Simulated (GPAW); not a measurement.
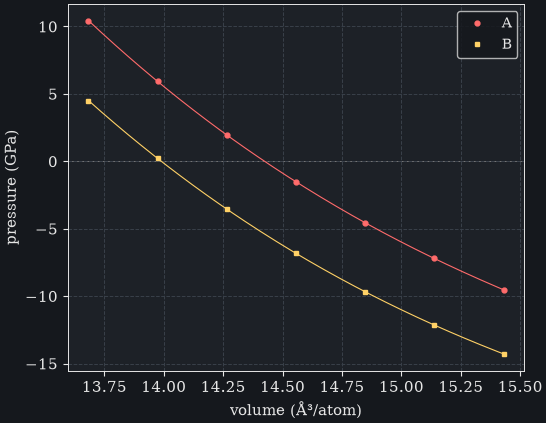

The plot gives the computed pressure against volume, with one curve for each functional, for CuAu (space group P4/mmm). The labels are replaced by letters. In alphabetical order the cases are: LDA; PBEsol.

Computed with GPAW 26.7.0: PAW DFT in plane waves, on a grid or in atomic orbitals, no spin polarisation; energies at scaled volumes of the given cell, shape and fractions fixed, counted from the fit's minimum, third-order Birch-Murnaghan fit. All runs: no spin polarisation.

- k mesh: 9×9×7
- occupations: Fermi–Dirac
- smearing width: 0.05 eV
- wave cutoff: 600 eV

### Which letter stands for which functional?

A: PBEsol; B: LDA.

Note: spin-orbit coupling left out, heavy elements; the atomic fractions, and in a volume scan the shape, are frozen while scaling, which makes layered, chain and framework solids too stiff.

Wall time of the runs with 2 atoms in the input: LDA equation of state, 2.8 min; PBEsol equation of state, 3 min. They ran on one thread of AMD EPYC 7R43 (Zen 3). The times give a sense of scale, and aren't a controlled comparison. The hosts were shared with other jobs.
